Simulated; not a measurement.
Ta₂O₅: band-structure calculation (part 1 of 2)

- system: Ta₂O₅ (Pbam, 14 atoms in the cell)
- method: DFT, PBE0, plane waves, PAW, no spin polarisation

The structure derives from a Materials Project entry. The geometry comes from this level: r2SCAN. Figures and captions count atoms from 1; the log counts them from 0 in places.

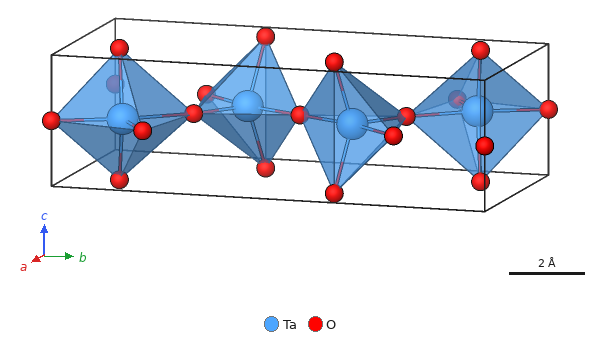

**Figure 1.** The input geometry (polyhedral view of the cell of the calculation, seen slightly off an axis; polyhedra are completed across the faces of the cell). An atom can appear more than once, as a periodic image.

## The input
```yaml
crystal:
  lattice:
    - [5.5971695135, 0.0, 0.0]
    - [0.0, 12.1294581487, 0.0]
    - [0.0, 0.0, 3.562641753]
  atoms:
    - { symbol: Ta, position: [0.1471169749, 0.8575963432, 0.5] }
    - { symbol: Ta, position: [0.8528830251, 0.1424036568, 0.5] }
    - { symbol: Ta, position: [0.6471169749, 0.6424036568, 0.5] }
    - { symbol: Ta, position: [0.3528830251, 0.3575963432, 0.5] }
    - { symbol: O, position: [0.2639236542, 0.8819680754, 0.0] }
    - { symbol: O, position: [0.7360763458, 0.1180319246, 0.0] }
    - { symbol: O, position: [0.7639236542, 0.6180319246, 0.0] }
    - { symbol: O, position: [0.2360763458, 0.3819680754, 0.0] }
    - { symbol: O, position: [0.3818725478, 0.7279453771, 0.5] }
    - { symbol: O, position: [0.6181274522, 0.2720546229, 0.5] }
    - { symbol: O, position: [-0.1181274522, 0.7720546229, 0.5] }
    - { symbol: O, position: [1.1181274522, 0.2279453771, 0.5] }
    - { symbol: O, position: [0.0, 0.0, 0.5] }
    - { symbol: O, position: [0.5, 0.5, 0.5] }
kpoints:
  mp_grid: { grid: [4, 2, 4] }
  band_path:
    path:
      - [0.0, 0.0, 0.0]
      - [0.5, 0.0, 0.0]
      - [0.5, 0.5, 0.0]
      - [0.0, 0.5, 0.0]
      - [0.0, 0.0, 0.5]
      - [0.5, 0.0, 0.5]
      - [0.5, 0.5, 0.5]
      - [0.0, 0.5, 0.5]
      - [-0.010417, 0.0, -0.5]
    npoints: 1
hamiltonian:
  xc: pbe0
scf:
  occupations: { method: fixed }
  n_extra_bands: 7
output:
  forces: true
  stress: true
  eigenvalues: true
```

## Log
```
Warning: output.stress: scf.convergence.dr2_threshold = 1e-7 eV (the SCF's general default) is looser than the 1.4e-9 eV advised for a printed stress (1e-10 eV for each atom of the cell: 14). What an SCF threshold leaves in a stress goes as its square root, and in the free energy as the threshold itself, and one threshold admits the most on a small cell: of the crystals measured, under no hybrid functional and no lock of the moments, on runs that ended without the residual-converged pass, on stresses that held no estimate of that error, the worst erred by over 100 MPa in a component at 1e-7 eV an atom and by under 5 at 1e-10. Set scf.convergence.dr2_threshold to 1.4e-9 eV or tighter. The threshold is an SCF's pass mark: one that does not reach it within its budget of iterations ends unconverged, or closes short of it on a stop that the run arms, and scf.convergence.dr2_threshold's page says what that costs each kind of run
Warning: output.stress: scf.exx.energy_threshold = 1e-6 eV is looser than the 1.4e-7 eV advised for a stress under a hybrid functional (1e-8 eV for each atom of the cell: 14). Every SCF of the exchange loop can meet its threshold on dr2 while the loop round them stops early: no threshold on dr2 bounds what that leaves in the stress. Set scf.exx.energy_threshold to 1.4e-7 eV or tighter. The threshold is the loop's pass mark: a loop that does not reach it within its budget of cycles ends unconverged, and scf.exx.energy_threshold's page has the law
scf.n_extra_bands = 7 over 56 filled bands (N_el = 112.0): the run solves 63 bands
Engine: dft, x86_64-unknown-linux-gnu
Pseudopotentials: kind: paw
Pseudopotential: Ta, paw, valence charge 13, recommended cutoff 420 eV (normal), Ta.paw
Pseudopotential: O, paw, valence charge 6, recommended cutoff 420 eV (normal), O.paw
Functional definition: PBE0
  parameter a = 0.25
  parameter kappa = 0.804
  parameter beta = 0.06672455060314922
  exchange = (1 - a)*pbe_x(kappa = kappa, mu = beta*pi^2/3) + a*exact_x
  correlation = pbe_c(beta = beta)
davidson cushion auto → on  (no smearing: the cushion is to keep the highest requested band from converging to the state above it; pin scf.eigensolver.cushion to override)
Crystal: 14 atoms, lattice volume = 241.870 Å³
Basis set: ecut = 420 eV, 4681 PW (Γ), exchange–correlation on 80×180×48 points (8 copies of the dense FFT grid, shifted against one another)
Bands: 63, of which v1, the nominal top of the filled ones, is band 56 counted from 1 (55 counted from 0)
Symmetry: 8 space group operations
Space group: Pbam (ITA 55), of the structure as read, at distance tolerance 6.2e-5 Å
k-points: 18 of 32
Non-local potential: Ta, projectors of the file, l = 0: 3, l = 1: 2, l = 2: 2, l = 3: 1
Non-local potential: O, projectors of the file, l = 0: 2, l = 1: 2, l = 2: 1
PAW form: soft (Blöchl's): semilocal exchange-correlation on the pseudo side does not see the compensation charge
PAW frozen core: Ta, regenerated for the run's functional, and the local potential with it (the file was generated under x = pbe(κ = 0.804, μ = 0.2195149727645171), c = pbe(β = 0.06672455060314922))
PAW frozen core: O, regenerated for the run's functional, and the local potential with it (the file was generated under x = pbe(κ = 0.804, μ = 0.2195149727645171), c = pbe(β = 0.06672455060314922))
PAW one-centre angular grid: Ta, 590 points (default); XC on 64 Gauss nodes
PAW one-centre angular grid: O, 110 points (default); XC on 64 Gauss nodes
Initial density: superposition of atomic densities (neutral atoms: chi_scale 0, normalization atom), corrected by the library's trained network
Initial wavefunctions: pseudopotential atomic-orbital guess
Functional: x = pbe(κ = 0.804, μ = 0.2195149727645171), c = pbe(β = 0.06672455060314922), warm-up for x = 0.75 pbe(κ = 0.804, μ = 0.2195149727645171) + 0.25 exact, c = pbe(β = 0.06672455060314922)
SCF iter   1: F=—  HF=-45417.534504 eV  |F-HF|=—  |Δ(HF+E_count)|=         —  Δρ=5.22e-3  dr2=5.18e-2  ethr=1.77e-3  ⟨swp⟩=7.6  Hψ=5174  notcnv=0
preconditioner: auto → none  [insulator: Δε(μ)=3.241 eV  Ē_g=10.802 eV  n_scr=66 (ndim 8)  ℏωp=21.4 eV  f_vac=0.256]
SCF iter   2: F=—  HF=-45417.545058 eV  |F-HF|=—  |Δ(HF+E_count)|=   1.06e-2  Δρ=4.69e-3  dr2=4.49e-2  ethr=4.62e-5  ⟨swp⟩=4.3  Hψ=3824  notcnv=0
iter 3 solved again at ethr=1.68e-6 eV; its pass at ethr=4.01e-5 eV (dr2=1.89e-3 eV) is discarded
SCF iter   3: F=—  HF=-45417.536452 eV  |F-HF|=—  |Δ(HF+E_count)|=   8.61e-3  Δρ=1.46e-3  dr2=1.99e-3  ethr=1.68e-6  ⟨swp⟩=3.8  Hψ=5685  notcnv=0
SCF iter   4: F=—  HF=-45417.538177 eV  |F-HF|=—  |Δ(HF+E_count)|=   1.72e-3  Δρ=6.74e-4  dr2=1.02e-3  ethr=1.68e-6  ⟨swp⟩=4.1  Hψ=3144  notcnv=0  defer=2
SCF iter   5: F=-45417.538111 eV  HF=-45417.538075 eV  |F-HF|=3.54e-5  |Δ(HF+E_count)|=   1.02e-4  Δρ=1.60e-4  dr2=3.54e-5  ethr=9.11e-7  ⟨swp⟩=3.7  Hψ=2858  notcnv=0
SCF 1 stopped early in 5 iterations: F = -45417.538111 eV  dr2 = 3.54e-5
  greatest PAW one-centre occupation: 0.998 electrons in one spin orbital (limit 2), on the Ta atom at site 1 (counted from 0), in its partial waves of l = 0
Initial density: handed on by an earlier stage of this run
Initial wavefunctions: those handed on with the density
Functional: x = 0.75 pbe(κ = 0.804, μ = 0.2195149727645171) + 0.25 exact, c = pbe(β = 0.06672455060314922)
Exchange kernel: α = 0.2500, full range, Wigner–Seitz truncation, v(0) = 13066.7796 eV·Å³, q-mesh 4×2×4, nearest image of the exchange supercell L = 14.25 Å, pair-density grid 30×60×20, without the augmentation charges, whose exchange is taken in its separable form by FFT convolution over the k-point mesh (sized by the pseudopotential files, 40×81×25 at the most), smooth part of the exact exchange by density-matrix convolution in up to 6.23 GiB of GPU memory as planned if the GPU has room (build and FFT work areas not counted)
Frozen-core exchange: fock
SCF iter   1: F=—  HF=-45409.126238 eV  |F-HF|=—  |Δ(HF+E_count)|=         —  Δρ=1.14e-2  dr2=5.04e-1  ethr=3.16e-7  ⟨swp⟩=8.7  Hψ=7089  notcnv=0
preconditioner: auto → none  [insulator: Δε(μ)=5.717 eV  Ē_g=13.814 eV  n_scr=66 (ndim 8)  ℏωp=21.4 eV  f_vac=0.259]
SCF iter   2: F=—  HF=-45408.990264 eV  |F-HF|=—  |Δ(HF+E_count)|=   1.36e-1  Δρ=8.74e-3  dr2=1.48e-1  ethr=3.16e-7  ⟨swp⟩=7.2  Hψ=6426  notcnv=0
SCF iter   3: F=—  HF=-45408.959454 eV  |F-HF|=—  |Δ(HF+E_count)|=   3.08e-2  Δρ=2.13e-3  dr2=1.71e-2  ethr=3.16e-7  ⟨swp⟩=5.4  Hψ=5113  notcnv=0
SCF iter   4: F=—  HF=-45409.039049 eV  |F-HF|=—  |Δ(HF+E_count)|=   7.96e-2  Δρ=2.28e-3  dr2=1.69e-2  ethr=3.16e-7  ⟨swp⟩=5.0  Hψ=4870  notcnv=0
SCF iter   5: F=—  HF=-45409.033771 eV  |F-HF|=—  |Δ(HF+E_count)|=   5.28e-3  Δρ=4.08e-4  dr2=5.01e-4  ethr=3.16e-7  ⟨swp⟩=5.0  Hψ=4526  notcnv=0
SCF iter   6: F=—  HF=-45409.035665 eV  |F-HF|=—  |Δ(HF+E_count)|=   1.89e-3  Δρ=3.74e-4  dr2=3.87e-4  ethr=2.45e-7  ⟨swp⟩=4.6  Hψ=3673  notcnv=0
SCF iter   7: F=—  HF=-45409.035560 eV  |F-HF|=—  |Δ(HF+E_count)|=   1.04e-4  Δρ=1.34e-4  dr2=5.18e-5  ethr=2.45e-7  ⟨swp⟩=4.0  Hψ=3127  notcnv=0
SCF iter   8: F=-45409.035549 eV  HF=-45409.035549 eV  |F-HF|=1.38e-7  |Δ(HF+E_count)|=   1.13e-5  Δρ=2.14e-5  dr2=9.74e-6  ethr=3.78e-8  ⟨swp⟩=3.3  Hψ=3044  notcnv=0
SCF 2 stopped early in 8 iterations: F = -45409.035549 eV  dr2 = 9.74e-6
  Residual-converged pass: ⟨swp⟩=4.0  Hψ=3880  notcnv=0  max |occ|·‖R‖ = 6.0e-6 eV (tolerance 6.7e-6 eV)  dr2=9.74e-6  dr2_onsite=1.43e-7  max |Δocc| = 0.0e0
  greatest PAW one-centre occupation: 0.997 electrons in one spin orbital (limit 2), on the Ta atom at site 3 (counted from 0), in its partial waves of l = 0
hybrid outer 1: dexx = +9.299e-2 eV, tail = 1.09e-4 eV
Exchange kernel: α = 0.2500, full range, Wigner–Seitz truncation, v(0) = 13066.7796 eV·Å³, q-mesh 4×2×4, nearest image of the exchange supercell L = 14.25 Å, pair-density grid 30×60×20, without the augmentation charges, whose exchange is taken in its separable form by FFT convolution over the k-point mesh (sized by the pseudopotential files, 40×81×25 at the most), smooth part of the exact exchange by density-matrix convolution in up to 6.23 GiB of GPU memory as planned if the GPU has room (build and FFT work areas not counted)
Frozen-core exchange: fock
SCF iter   1: F=—  HF=-45409.035061 eV  |F-HF|=—  |Δ(HF+E_count)|=         —  Δρ=6.35e-5  dr2=5.36e-6  ethr=4.86e-7  ⟨swp⟩=4.4  Hψ=2804  notcnv=0
preconditioner: auto → none  [insulator: Δε(μ)=5.358 eV  Ē_g=13.568 eV  n_scr=66 (ndim 8)  ℏωp=21.4 eV  f_vac=0.265]
SCF iter   2: F=—  HF=-45409.035061 eV  |F-HF|=—  |Δ(HF+E_count)|=   3.70e-7  Δρ=3.02e-5  dr2=1.01e-6  ethr=4.05e-9  ⟨swp⟩=4.6  Hψ=3943  notcnv=0
SCF iter   3: F=—  HF=-45409.035065 eV  |F-HF|=—  |Δ(HF+E_count)|=   3.75e-6  Δρ=2.13e-5  dr2=7.41e-7  ethr=5.58e-10  ⟨swp⟩=5.9  Hψ=3927  notcnv=0  defer=2
SCF iter   4: F=—  HF=-45409.035065 eV  |F-HF|=—  |Δ(HF+E_count)|=   1.79e-7  Δρ=8.81e-6  dr2=1.13e-7  ethr=5.58e-10  ⟨swp⟩=3.6  Hψ=3307  notcnv=0
SCF iter   5: F=—  HF=-45409.035065 eV  |F-HF|=—  |Δ(HF+E_count)|=   3.83e-8  Δρ=1.15e-6  dr2=2.85e-8  ethr=8.62e-11  ⟨swp⟩=3.0  Hψ=2947  notcnv=0
SCF iter   6: F=—  HF=-45409.035065 eV  |F-HF|=—  |Δ(HF+E_count)|=   2.44e-7  Δρ=3.36e-6  dr2=1.31e-8  ethr=3.74e-12 (applied; sched 1.62e-12)  ⟨swp⟩=7.6  Hψ=4806  notcnv=0  defer=11  reapply=2
SCF iter   7: F=—  HF=-45409.035065 eV  |F-HF|=—  |Δ(HF+E_count)|=   4.15e-9  Δρ=6.55e-7  dr2=5.74e-9  ethr=2.82e-12 (applied; sched 1.62e-12)  ⟨swp⟩=3.3  Hψ=3357  notcnv=0
SCF iter   8: F=-45409.035065 eV  HF=-45409.035065 eV  |F-HF|=8.88e-10  |Δ(HF+E_count)|=   2.20e-8  Δρ=1.09e-6  dr2=1.70e-9  ethr=3.39e-12 (applied; sched 1.00e-12)  ⟨swp⟩=7.2  Hψ=3849  notcnv=0
SCF 3 converged in 8 iterations: F = -45409.035065 eV  dr2 = 1.70e-9
  Residual-converged pass: ⟨swp⟩=2.1  Hψ=2261  notcnv=0  max |occ|·‖R‖ = 1.2e-6 eV (tolerance 1.2e-6 eV)  dr2=1.70e-9  dr2_onsite=9.55e-11  max |Δocc| = 0.0e0
```

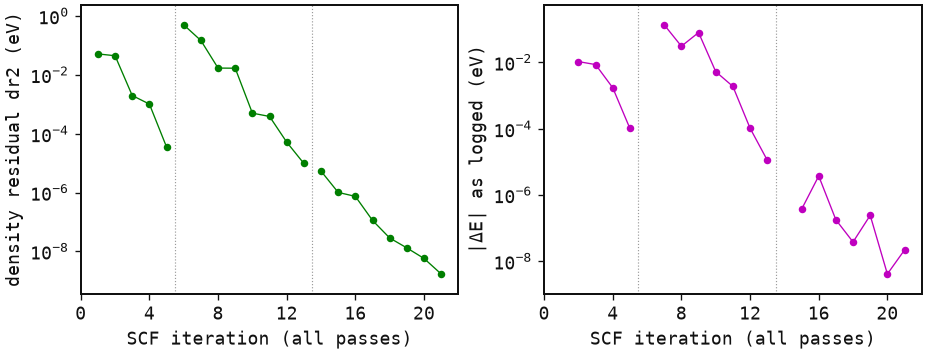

**Figure 2.** Convergence of the self-consistent field: density residual dr2 and size of the energy change against the SCF iteration. The run starts with a semilocal functional; after that each stretch between dotted lines is one SCF of the hybrid functional between two exact rebuilds of the exchange operator by the outer loop. Early passes are stopped at a loose threshold. The passes take 5, 8 and 8 iterations.

The PBE0 single point behind this (14 atoms in its input) took 2 min of wall time on one NVIDIA H100 GPU, with 2 threads of AMD EPYC 7R13 (Zen 3). The host was shared, and the program was a development build.
